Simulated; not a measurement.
Structure data:

```
Ti Al
1.0
     2.89578    0.00000    0.00000
     0.00000    9.13935    0.00000
    -1.44789    0.00000    2.50782
Ti Al
3 1
Direct
  0.66667 0.00000 0.33333
  0.33333 0.24882 0.66667
  0.33333 0.75118 0.66667
  0.45947 0.50000 0.33333
```

Before looking at a picture, describe the arrangement of atoms.

Answer. Its composition is Ti₃Al. The symmetry is that of Pm (No. 6), on a primitive monoclinic lattice. The cell comprises 1 formula unit: 3 Ti, 1 Al. Counting atoms within bonding range gives coordination numbers of Ti 10 to 12 (mean 10.7) and Al 8. Some metal-metal contacts may not be counted.

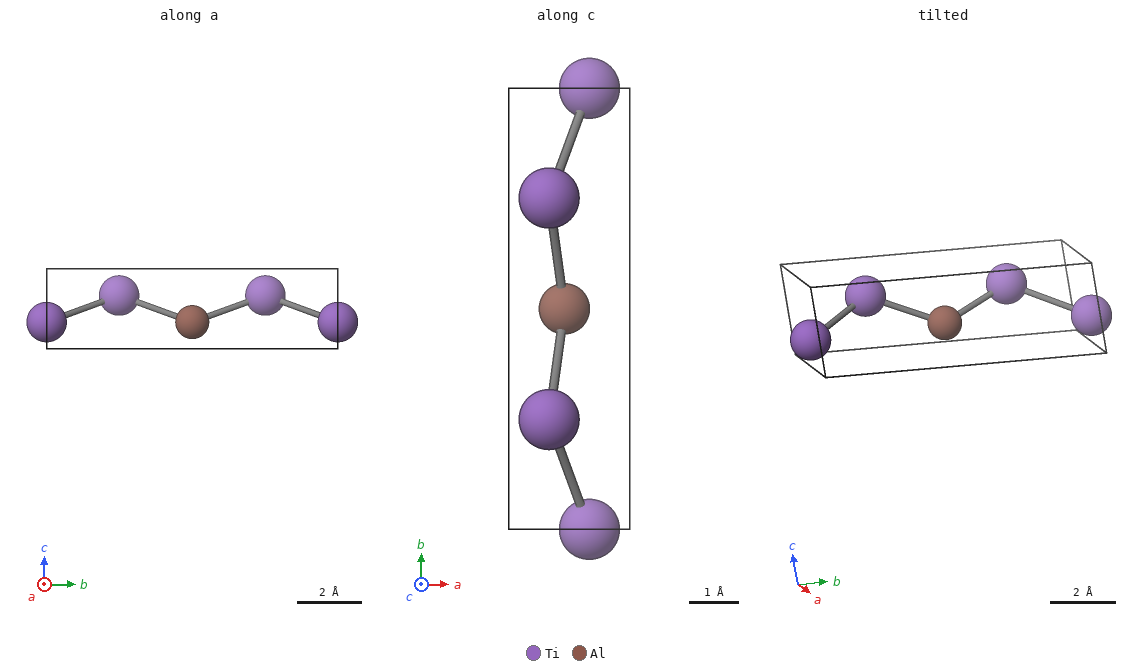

Structure drawing (ball-and-stick), viewed along the a axis, along the c axis and slightly off an axis. The frame is the conventional unit cell; atoms at its boundary are shown with their periodic copies. Colours: titanium purple, aluminium brown.

Origin of the cell: a structure listed in the Materials Project. The cell was then strained or its atoms displaced on purpose. A calculation with the program used it as input.

At this level of theory the run's own cell isn't at rest (forces up to 1.3 eV/Å), so its distances can differ from those at equilibrium, the more so the softer the solid.

Timing: the PBEsol single point behind this (4 atoms in its input) took 49 s (wall time) on one thread of Intel Xeon Platinum 8488C (Sapphire Rapids), with a peak memory of 1.1 GiB. Launch command: `dft run input.yaml --threads 1 --pin off --max-ram 2560MiB --backend cpu --events-out ev --progress --plain --runs-dir out`. The host was shared with other jobs. The program was a development build.
